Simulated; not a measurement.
## Geometry relaxation of LaCoO3 (part 1 of 2)

LaCoO3 (10 atoms in the cell), computed with DFT PBE, scalar-relativistic, plane waves, PAW, spin-polarised.

The structure derives from an entry of the Crystallography Open Database. It belongs to a series of runs on one base structure; here: volume × 1.020. Figures and captions count atoms from 1; the log counts them from 0 in places.

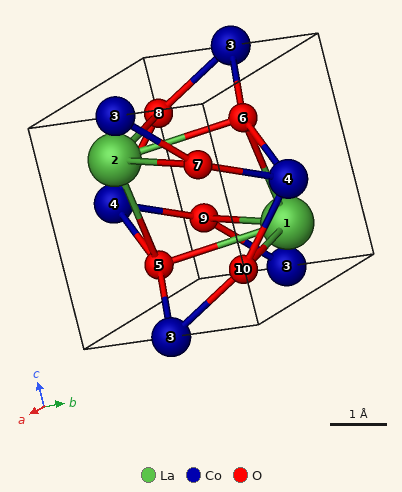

**Figure 1.** The input geometry (ball-and-stick view of the reduced cell, seen slightly off an axis; atoms are numbered from 1 in the order of the input).

## Input file
```yaml
crystal:
  lattice:
    - [4.6880544586, -2.7642478433, 0.0056842046]
    - [4.6880544586, 2.7642478433, 0.0056842046]
    - [-3.0645123016, 0.0, 4.4986413144]
  atoms:
    - { symbol: La, position: [0.7495904698, 0.2504095302, 0.25] }
    - { symbol: La, position: [0.2504095302, 0.7495904698, 0.75] }
    - { symbol: Co, position: [0.0, 0.5, 0.0], spin: 1.36 }
    - { symbol: Co, position: [0.5, 0.0, 0.5], spin: 1.36 }
    - { symbol: O, position: [0.3071606108, 0.6928393892, 0.25] }
    - { symbol: O, position: [0.6928393892, 0.3071606108, 0.75] }
    - { symbol: O, position: [0.1914492578, 0.2519803808, 0.6913819284] }
    - { symbol: O, position: [0.7480196192, 0.8085507422, 0.8086180716] }
    - { symbol: O, position: [0.8085507422, 0.7480196192, 0.3086180716] }
    - { symbol: O, position: [0.2519803808, 0.1914492578, 0.1913819284] }
basis:
  ecutwfc: 420
  ecutrho_ratio: 4
kpoints:
  mp_grid: { grid: [6, 6, 6] }
hamiltonian:
  xc: pbe
scf:
  occupations: { method: gaussian, width: 0.05 }
output:
  forces: true
  stress: true
  eigenvalues: true
  populations: true
magnetization:
  spin_polarized: true
relax:
  f_tol: 0.01
  max_steps: 40
  cell: { stress_tol: 0.1, fix: [volume] }
```

Run on 4 threads of Intel Xeon @ 2.50GHz (Skylake/Cascade Lake), 32 GiB of memory available, shared host.

Command:
```bash
dft run input.yaml --threads 4 --pin off --max-ram 8192MiB --backend cpu --events-out ev --progress --plain --runs-dir out
```

## Output
```
La: projections on atomic orbitals take those of the free atom [Kr 4d10] 4f0 5s2 5p6 5d1 6s2, of charge +0.00 (hamiltonian.pseudopotentials.projection_atoms); the dataset's partial waves leave at most 1.9e-5 of an orbital's norm unspanned inside its sphere
Engine: dft, x86_64-unknown-linux-gnu
Pseudopotentials: kind: paw
Pseudopotential: La, paw, valence charge 11, recommended cutoff 420 eV (normal), La.paw
Pseudopotential: Co, paw, valence charge 17, recommended cutoff 420 eV (normal), Co.paw
Pseudopotential: O, paw, valence charge 6, recommended cutoff 420 eV (normal), O.paw
Functional definition: PBE
  parameter kappa = 0.804
  parameter beta = 0.06672455060314922
  exchange = pbe_x(kappa = kappa, mu = beta*pi^2/3)
  correlation = pbe_c(beta = beta)
Crystal: 10 atoms, lattice volume = 116.692 Å³
Basis set: ecut = 420 eV, 2247 PW (Γ), exchange–correlation on 80×80×80 points (8 copies of the dense FFT grid, shifted against one another)
Bands: 58, of which v1, the nominal top of the filled ones, is band 46 counted from 1 (45 counted from 0)
Symmetry: 4 space group operations
Space group: C2/c (ITA 15), of the structure as read, at distance tolerance 4.9e-5 Å
Magnetic group: BNS 15.85 (UNI 92), of the structure as read, at distance tolerance 4.9e-5 Å
k-points: 68 of 216
Non-local potential: La, projectors of the file, l = 0: 3, l = 1: 2, l = 2: 2, l = 3: 3
Non-local potential: Co, projectors of the file, l = 0: 3, l = 1: 2, l = 2: 3, l = 3: 1
Non-local potential: O, projectors of the file, l = 0: 2, l = 1: 2, l = 2: 1
PAW form: soft (Blöchl's): semilocal exchange-correlation on the pseudo side does not see the compensation charge
PAW one-centre angular grid: La, 590 points (default); XC on 64 Gauss nodes
PAW one-centre angular grid: Co, 590 points (default); XC on 64 Gauss nodes
PAW one-centre angular grid: O, 110 points (default); XC on 64 Gauss nodes
Initial density: superposition of atomic densities (chi_scale 0.1, normalization cell, long waves kept (reshape's long-wave potential 0.00 eV rms))
Starting moments: Σ|m| = 2.72 μB on 2 of 10 sites
Initial wavefunctions: pseudopotential atomic-orbital guess
Functional: x = pbe(κ = 0.804, μ = 0.2195149727645171), c = pbe(β = 0.06672455060314922)
SCF iter   1: F=—  HF=-26162.677678 eV  |F-HF|=—  |Δ(HF+E_count)|=         —  Δρ=4.79e-2 (↑4.79e-2 ↓4.14e-2)  dr2=5.83e0  dr2_m=2.30e-1  M=2.999 μB ∫|m|=3.065 μB  β_m=0.30  ethr=3.10e-3  ⟨swp⟩=3.5  Hψ=27077  notcnv=0
Mixer restart at iter 1: flushing history
preconditioner: auto → Kerker (q_TF=auto, 2.622 Å⁻¹)  [metal: Δε(μ)=0.003 eV  Ē_g=9.283 eV  σ=0.050 eV  W_gap=0.03  n_scr=26 (ndim 8)  ℏωp=29.2 eV  f_vac=0.000  D(μ)=10.60/eV (n_scr^D=136)]
spin=Collinear: Kerker preconditioning applied to the charge; magnetization (m = ρ↑ − ρ↓) channel mixes plain (no charge-response kernel on spin).
SCF iter   2: F=—  HF=-26163.459488 eV  |F-HF|=—  |Δ(HF+E_count)|=   7.82e-1  Δρ=2.63e-2 (↑2.60e-2 ↓2.63e-2)  dr2=1.44e0  dr2_m=1.37e-1  M=3.022 μB ∫|m|=3.111 μB  β_m=0.44  ethr=3.10e-3  ⟨swp⟩=2.1  Hψ=13277  notcnv=0  defer=783
SCF iter   3: F=—  HF=-26164.090922 eV  |F-HF|=—  |Δ(HF+E_count)|=   6.31e-1  Δρ=1.32e-2 (↑1.32e-2 ↓1.20e-2)  dr2=4.18e-1  dr2_m=2.56e-2  M=3.018 μB ∫|m|=3.150 μB  β_m=0.54  ethr=1.56e-3  ⟨swp⟩=2.5  Hψ=10910  notcnv=0  defer=790
SCF iter   4: F=—  HF=-26164.377420 eV  |F-HF|=—  |Δ(HF+E_count)|=   2.86e-1  Δρ=4.04e-3 (↑4.04e-3 ↓3.74e-3)  dr2=3.66e-2  dr2_m=3.49e-3  M=2.999 μB ∫|m|=3.171 μB  β_m=0.62  ethr=4.54e-4  ⟨swp⟩=2.7  Hψ=15034  notcnv=0  defer=813
SCF iter   5: F=—  HF=-26164.384031 eV  |F-HF|=—  |Δ(HF+E_count)|=         —  Δρ=3.37e-3 (↑1.94e-3 ↓3.37e-3)  dr2=1.38e-2  dr2_m=4.84e-3  M=2.962 μB ∫|m|=3.136 μB  β_m=0.62  ethr=3.98e-5  ⟨swp⟩=2.3  Hψ=14010  notcnv=0  defer=833
Mixer restart at iter 5: flushing history
SCF iter   6: F=—  HF=-26164.384975 eV  |F-HF|=—  |Δ(HF+E_count)|=   9.45e-4  Δρ=2.14e-3 (↑2.14e-3 ↓1.38e-3)  dr2=5.53e-3  dr2_m=9.86e-4  M=2.964 μB ∫|m|=3.136 μB  β_m=0.78  ethr=1.51e-5  ⟨swp⟩=2.5  Hψ=13895  notcnv=0  defer=833
SCF iter   7: F=—  HF=-26164.386946 eV  |F-HF|=—  |Δ(HF+E_count)|=   1.97e-3  Δρ=1.41e-3 (↑7.02e-4 ↓1.41e-3)  dr2=3.49e-3  dr2_m=2.15e-4  M=2.960 μB ∫|m|=3.132 μB  β_m=0.78  ethr=6.01e-6  ⟨swp⟩=2.0  Hψ=14684  notcnv=0  defer=833
SCF iter   8: F=—  HF=-26164.386977 eV  |F-HF|=—  |Δ(HF+E_count)|=   3.17e-5  Δρ=6.09e-4 (↑2.45e-4 ↓6.09e-4)  dr2=4.91e-4  dr2_m=6.52e-5  M=2.964 μB ∫|m|=3.136 μB  β_m=0.89  ethr=3.80e-6  ⟨swp⟩=2.1  Hψ=13292  notcnv=0  defer=833
SCF iter   9: F=—  HF=-26164.387101 eV  |F-HF|=—  |Δ(HF+E_count)|=   1.23e-4  Δρ=2.42e-4 (↑1.97e-4 ↓2.42e-4)  dr2=1.11e-4  dr2_m=6.35e-6  M=2.964 μB ∫|m|=3.136 μB  β_m=0.81  ethr=5.34e-7  ⟨swp⟩=2.0  Hψ=13516  notcnv=0  defer=833
SCF iter  10: F=—  HF=-26164.387088 eV  |F-HF|=—  |Δ(HF+E_count)|=   1.26e-5  Δρ=1.49e-4 (↑9.83e-5 ↓1.49e-4)  dr2=3.56e-5  dr2_m=1.87e-6  M=2.964 μB ∫|m|=3.136 μB  β_m=0.91  ethr=1.20e-7  ⟨swp⟩=2.0  Hψ=14176  notcnv=0  defer=833
SCF iter  11: F=—  HF=-26164.387111 eV  |F-HF|=—  |Δ(HF+E_count)|=   2.34e-5  Δρ=2.90e-5 (↑1.27e-5 ↓2.90e-5)  dr2=4.69e-7  dr2_m=2.46e-7  M=2.964 μB ∫|m|=3.136 μB  β_m=0.93  ethr=3.87e-8  ⟨swp⟩=2.0  Hψ=14112  notcnv=0  defer=833
SCF iter  12: F=—  HF=-26164.387112 eV  |F-HF|=—  |Δ(HF+E_count)|=   6.03e-7  Δρ=2.48e-5 (↑1.11e-5 ↓2.48e-5)  dr2=9.60e-7  dr2_m=6.73e-8  M=2.964 μB ∫|m|=3.137 μB  β_m=0.96  ethr=5.10e-10  ⟨swp⟩=2.5  Hψ=14413  notcnv=0  defer=831
SCF iter  13: F=—  HF=-26164.387112 eV  |F-HF|=—  |Δ(HF+E_count)|=   1.26e-7  Δρ=6.49e-6 (↑3.53e-6 ↓6.49e-6)  dr2=7.62e-8  dr2_m=5.12e-9  M=2.964 μB ∫|m|=3.137 μB  β_m=0.98  ethr=5.10e-10  ⟨swp⟩=2.0  Hψ=11784  notcnv=0  defer=831
SCF iter  14: F=-26164.387112 eV  HF=-26164.387112 eV  |F-HF|=3.61e-8  |Δ(HF+E_count)|=   2.53e-9  Δρ=3.93e-6 (↑3.17e-6 ↓3.93e-6)  dr2=4.25e-8  dr2_m=1.03e-9  M=2.964 μB ∫|m|=3.137 μB  ethr=8.29e-11  ⟨swp⟩=11.7  Hψ=40252  notcnv=0
SCF 1 converged in 14 iterations: F = -26164.387112 eV  dr2 = 4.25e-8
  greatest PAW one-centre occupation: 1.001 electrons in one spin orbital (limit 2), on the Co atom at site 3 (counted from 0), in its partial waves of l = 1
relax step   1: F+E_penalty+E_count = -26164.38711213 eV  Δ(F+E_penalty+E_count) = +0.000e0 eV  max|allowed force component| = 4.599e-2 eV/Å  Δτ_max = 0.0000 Å  P = -3.443 GPa  Ω = 116.692 Å³  fix = [volume]  reactions: volume -3.443 GPa  (14 SCF iters, dr2 threshold 1.00e-7 eV, accepted)
Initial density: handed on by an earlier stage of this run
Starting moments: Σ|m| = 2.72 μB on 2 of 10 sites; this step starts from the density that it was given
Initial wavefunctions: those handed on with the density
iter 1 solved again at ethr=4.16e-7 eV; its pass at ethr=3.10e-3 eV (dr2=3.83e-4 eV) is discarded
SCF iter   1: F=—  HF=-26164.388326 eV  |F-HF|=—  |Δ(HF+E_count)|=         —  Δρ=5.01e-4 (↑5.01e-4 ↓4.86e-4)  dr2=4.09e-4  dr2_m=1.61e-5  M=2.964 μB ∫|m|=3.136 μB  β_m=0.65  ethr=4.16e-7  ⟨swp⟩=2.1  Hψ=33379  notcnv=0
preconditioner: auto → Kerker (q_TF=auto, 2.422 Å⁻¹)  [metal: Δε(μ)=0.012 eV  Ē_g=10.302 eV  σ=0.050 eV  W_gap=0.13  n_scr=26 (ndim 8)  ℏωp=29.2 eV  f_vac=0.000  D(μ)=6.11/eV (n_scr^D=58)]
spin=Collinear: Kerker preconditioning applied to the charge; magnetization (m = ρ↑ − ρ↓) channel mixes plain (no charge-response kernel on spin).
SCF iter   2: F=—  HF=-26164.388286 eV  |F-HF|=—  |Δ(HF+E_count)|=   4.00e-5  Δρ=2.30e-4 (↑2.30e-4 ↓1.99e-4)  dr2=9.67e-5  dr2_m=3.17e-6  M=2.965 μB ∫|m|=3.137 μB  β_m=0.59  ethr=4.16e-7  ⟨swp⟩=2.0  Hψ=11185  notcnv=0
SCF iter   3: F=—  HF=-26164.388297 eV  |F-HF|=—  |Δ(HF+E_count)|=   1.15e-5  Δρ=9.74e-5 (↑9.72e-5 ↓9.74e-5)  dr2=2.84e-5  dr2_m=1.24e-6  M=2.965 μB ∫|m|=3.137 μB  β_m=0.72  ethr=1.05e-7  ⟨swp⟩=2.0  Hψ=11716  notcnv=0
SCF iter   4: F=—  HF=-26164.388297 eV  |F-HF|=—  |Δ(HF+E_count)|=   8.53e-8  Δρ=5.53e-5 (↑2.29e-5 ↓5.53e-5)  dr2=7.40e-6  dr2_m=4.69e-7  M=2.965 μB ∫|m|=3.138 μB  β_m=0.86  ethr=3.08e-8  ⟨swp⟩=2.3  Hψ=14080  notcnv=0
SCF iter   5: F=—  HF=-26164.388297 eV  |F-HF|=—  |Δ(HF+E_count)|=   3.04e-8  Δρ=4.62e-5 (↑4.62e-5 ↓2.33e-5)  dr2=1.98e-6  dr2_m=2.95e-7  M=2.966 μB ∫|m|=3.138 μB  β_m=0.78  ethr=8.05e-9  ⟨swp⟩=2.0  Hψ=14222  notcnv=0
SCF iter   6: F=—  HF=-26164.388296 eV  |F-HF|=—  |Δ(HF+E_count)|=   1.02e-6  Δρ=9.34e-6 (↑9.34e-6 ↓8.95e-6)  dr2=2.16e-7  dr2_m=2.39e-9  M=2.966 μB ∫|m|=3.138 μB  β_m=0.89  ethr=2.15e-9  ⟨swp⟩=2.0  Hψ=14169  notcnv=0
SCF iter   7: F=—  HF=-26164.388296 eV  |F-HF|=—  |Δ(HF+E_count)|=   2.27e-7  Δρ=6.92e-6 (↑3.19e-6 ↓6.92e-6)  dr2=7.66e-8  dr2_m=4.78e-9  M=2.966 μB ∫|m|=3.138 μB  β_m=0.94  ethr=2.35e-10  ⟨swp⟩=2.0  Hψ=14154  notcnv=0
SCF iter   8: F=-26164.388296 eV  HF=-26164.388296 eV  |F-HF|=3.08e-8  |Δ(HF+E_count)|=   5.76e-8  Δρ=4.27e-6 (↑1.74e-6 ↓4.27e-6)  dr2=3.43e-8  dr2_m=2.43e-9  M=2.966 μB ∫|m|=3.138 μB  ethr=8.33e-11  ⟨swp⟩=7.8  Hψ=38973  notcnv=0
SCF 2 converged in 8 iterations: F = -26164.388296 eV  dr2 = 3.43e-8
  greatest PAW one-centre occupation: 1.001 electrons in one spin orbital (limit 2), on the Co atom at site 2 (counted from 0), in its partial waves of l = 1
relax step   2: F+E_penalty+E_count = -26164.38829642 eV  Δ(F+E_penalty+E_count) = -1.184e-3 eV  max|allowed force component| = 1.959e-2 eV/Å  Δτ_max = 0.0055 Å  P = -3.309 GPa  Ω = 116.692 Å³  energy of the carried Pulay correction = +1.593e-16 eV  fix = [volume]  reactions: volume -3.309 GPa  (8 SCF iters, dr2 threshold 1.52e-7 eV, accepted)
iter 1 solved again at ethr=4.96e-7 eV; its pass at ethr=3.10e-3 eV (dr2=4.56e-4 eV) is discarded
SCF iter   1: F=—  HF=-26164.388709 eV  |F-HF|=—  |Δ(HF+E_count)|=         —  Δρ=5.51e-4 (↑5.31e-4 ↓5.51e-4)  dr2=4.57e-4  dr2_m=2.94e-5  M=2.963 μB ∫|m|=3.136 μB  β_m=0.65  ethr=4.96e-7  ⟨swp⟩=2.1  Hψ=33433  notcnv=0
preconditioner: auto → Kerker (q_TF=auto, 2.422 Å⁻¹)  [metal: Δε(μ)=0.015 eV  Ē_g=10.308 eV  σ=0.050 eV  W_gap=0.17  n_scr=26 (ndim 8)  ℏωp=29.2 eV  f_vac=0.000  D(μ)=6.14/eV (n_scr^D=58)]
spin=Collinear: Kerker preconditioning applied to the charge; magnetization (m = ρ↑ − ρ↓) channel mixes plain (no charge-response kernel on spin).
SCF iter   2: F=—  HF=-26164.388647 eV  |F-HF|=—  |Δ(HF+E_count)|=   6.19e-5  Δρ=2.67e-4 (↑2.67e-4 ↓1.91e-4)  dr2=8.93e-5  dr2_m=6.44e-6  M=2.963 μB ∫|m|=3.135 μB  β_m=0.53  ethr=4.96e-7  ⟨swp⟩=2.0  Hψ=11974  notcnv=0
SCF iter   3: F=—  HF=-26164.388661 eV  |F-HF|=—  |Δ(HF+E_count)|=   1.37e-5  Δρ=1.08e-4 (↑1.08e-4 ↓1.02e-4)  dr2=2.45e-5  dr2_m=7.83e-7  M=2.963 μB ∫|m|=3.136 μB  β_m=0.66  ethr=9.71e-8  ⟨swp⟩=2.0  Hψ=11642  notcnv=0
SCF iter   4: F=—  HF=-26164.388667 eV  |F-HF|=—  |Δ(HF+E_count)|=   6.06e-6  Δρ=5.57e-5 (↑2.69e-5 ↓5.57e-5)  dr2=8.34e-6  dr2_m=3.68e-7  M=2.963 μB ∫|m|=3.136 μB  β_m=0.83  ethr=2.67e-8  ⟨swp⟩=2.7  Hψ=13890  notcnv=0
SCF iter   5: F=—  HF=-26164.388669 eV  |F-HF|=—  |Δ(HF+E_count)|=   1.42e-6  Δρ=3.87e-5 (↑3.87e-5 ↓2.46e-5)  dr2=1.63e-6  dr2_m=5.17e-7  M=2.964 μB ∫|m|=3.137 μB  β_m=0.88  ethr=9.06e-9  ⟨swp⟩=2.0  Hψ=14211  notcnv=0
SCF iter   6: F=—  HF=-26164.388668 eV  |F-HF|=—  |Δ(HF+E_count)|=   1.03e-6  Δρ=1.14e-5 (↑1.14e-5 ↓1.10e-5)  dr2=3.21e-7  dr2_m=3.98e-9  M=2.964 μB ∫|m|=3.137 μB  β_m=0.94  ethr=1.77e-9  ⟨swp⟩=2.0  Hψ=12967  notcnv=0
SCF iter   7: F=—  HF=-26164.388668 eV  |F-HF|=—  |Δ(HF+E_count)|=   2.28e-7  Δρ=6.53e-6 (↑3.98e-6 ↓6.53e-6)  dr2=8.19e-8  dr2_m=2.55e-9  M=2.964 μB ∫|m|=3.137 μB  β_m=0.97  ethr=3.49e-10  ⟨swp⟩=2.0  Hψ=14108  notcnv=0
SCF iter   8: F=—  HF=-26164.388668 eV  |F-HF|=—  |Δ(HF+E_count)|=   4.93e-8  Δρ=2.24e-6 (↑1.36e-6 ↓2.24e-6)  dr2=1.05e-8  dr2_m=7.03e-10  M=2.964 μB ∫|m|=3.137 μB  β_m=0.93  ethr=8.90e-11  ⟨swp⟩=2.0  Hψ=14176  notcnv=0
SCF iter   9: F=-26164.388668 eV  HF=-26164.388668 eV  |F-HF|=9.18e-9  |Δ(HF+E_count)|=   3.73e-9  Δρ=2.31e-6 (↑1.01e-6 ↓2.31e-6)  dr2=1.04e-8  dr2_m=8.32e-10  M=2.964 μB ∫|m|=3.137 μB  ethr=1.14e-11  ⟨swp⟩=6.8  Hψ=35215  notcnv=0
SCF 3 converged in 9 iterations: F = -26164.388668 eV  dr2 = 1.04e-8
relax step   3: F+E_penalty+E_count = -26164.38866792 eV  Δ(F+E_penalty+E_count) = -3.715e-4 eV  max|allowed force component| = 2.645e-3 eV/Å  Δτ_max = 0.0060 Å  P = -3.220 GPa  Ω = 116.692 Å³  energy of the carried Pulay correction = +4.779e-16 eV  fix = [volume]  reactions: volume -3.220 GPa  (9 SCF iters, dr2 threshold 3.40e-8 eV, accepted)
Initial wavefunctions: pseudopotential atomic-orbital guess (no wavefunctions were taken with the density)
iter 1 solved again at ethr=3.79e-8 eV; its pass at ethr=3.10e-3 eV (dr2=3.49e-5 eV) is discarded
SCF iter   1: F=—  HF=-26164.388714 eV  |F-HF|=—  |Δ(HF+E_count)|=         —  Δρ=1.57e-6 (↑1.50e-6 ↓1.57e-6)  dr2=4.06e-9  dr2_m=2.16e-10  M=2.964 μB ∫|m|=3.137 μB  β_m=0.65  ethr=3.79e-8  ⟨swp⟩=4.2  Hψ=56121  notcnv=0
eigensolver tolerance schedule: the retry pair's looser diagonalisation over-reported the residual by 8586.43 of it (diagonalisation noise at 0.12 of the residual, at the tolerance the schedule requests for it); recorded, not acted on — ethr = c·dr2/N_el stays at c = 1.0e-1
preconditioner: auto → Kerker (q_TF=auto, 2.422 Å⁻¹)  [metal: Δε(μ)=0.015 eV  Ē_g=10.315 eV  σ=0.050 eV  W_gap=0.16  n_scr=26 (ndim 8)  ℏωp=29.2 eV  f_vac=0.000  D(μ)=6.12/eV (n_scr^D=58)]
spin=Collinear: Kerker preconditioning applied to the charge; magnetization (m = ρ↑ − ρ↓) channel mixes plain (no charge-response kernel on spin).
SCF iter   2: F=—  HF=-26164.388714 eV  |F-HF|=—  |Δ(HF+E_count)|=   2.16e-7  Δρ=8.68e-7 (↑7.38e-7 ↓8.68e-7)  dr2=1.49e-9  dr2_m=9.56e-11  M=2.964 μB ∫|m|=3.137 μB  β_m=0.43  ethr=4.41e-12  ⟨swp⟩=3.9  Hψ=18908  notcnv=0
SCF iter   3: F=—  HF=-26164.388714 eV  |F-HF|=—  |Δ(HF+E_count)|=  3.64e-11  Δρ=5.20e-7 (↑4.41e-7 ↓5.20e-7)  dr2=2.25e-10  dr2_m=7.12e-11  M=2.964 μB ∫|m|=3.137 μB  β_m=0.70  ethr=1.62e-12  ⟨swp⟩=2.1  Hψ=11496  notcnv=0
SCF iter   4: F=-26164.388714 eV  HF=-26164.388714 eV  |F-HF|=1.38e-10  |Δ(HF+E_count)|=  6.04e-10  Δρ=2.88e-7 (↑1.01e-7 ↓2.88e-7)  dr2=1.65e-10  dr2_m=2.13e-11  M=2.964 μB ∫|m|=3.137 μB  ethr=1.00e-12  ⟨swp⟩=5.5  Hψ=30837  notcnv=0
SCF 4 converged in 4 iterations: F = -26164.388714 eV  dr2 = 1.65e-10
relax step   4: F+E_penalty+E_count = -26164.38871408 eV  Δ(F+E_penalty+E_count) = -4.615e-5 eV  max|allowed force component| = 2.650e-3 eV/Å  Δτ_max = 0.0000 Å  P = -3.221 GPa  Ω = 116.692 Å³  fix = [volume]  reactions: volume -3.221 GPa  stress off target by 2.26e-2 GPa on what of the cell is left free  SCF on the basis re-selected at this cell (its energy is not comparable with the rows above)  (4 SCF iters)
```

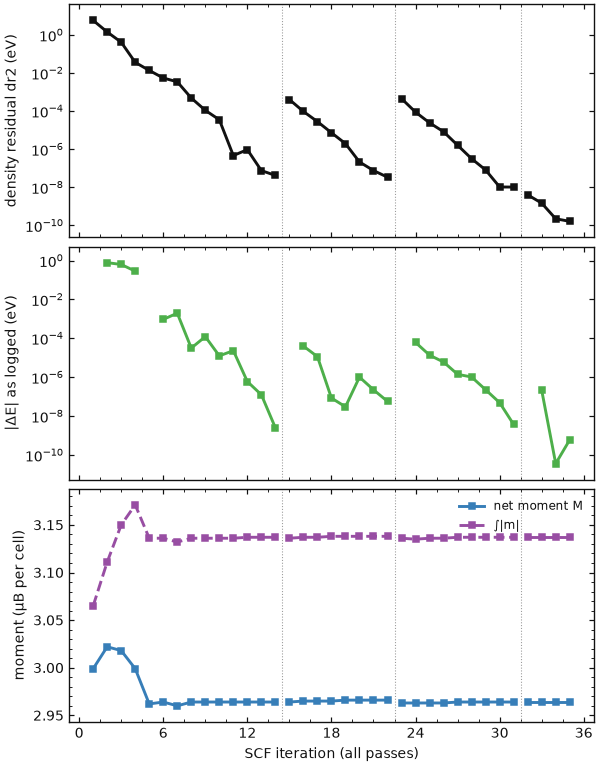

**Figure 2.** Convergence of the self-consistent field: density residual dr2, size of the energy change and magnetic moment against the SCF iteration. The dotted lines part the SCF passes of the relaxation: geometry steps, rejected trials and re-solves on a re-selected basis. The passes take 14, 8, 9 and 4 iterations. The net moment stays at 3.0 μB per cell.

Run time: the PBE fixed-volume relaxation behind this (10 atoms in its input) took 1.8 min of wall time on 4 threads of Intel Xeon Platinum 8259CL (Skylake/Cascade Lake). The machine was shared with other jobs. The program was a development build.
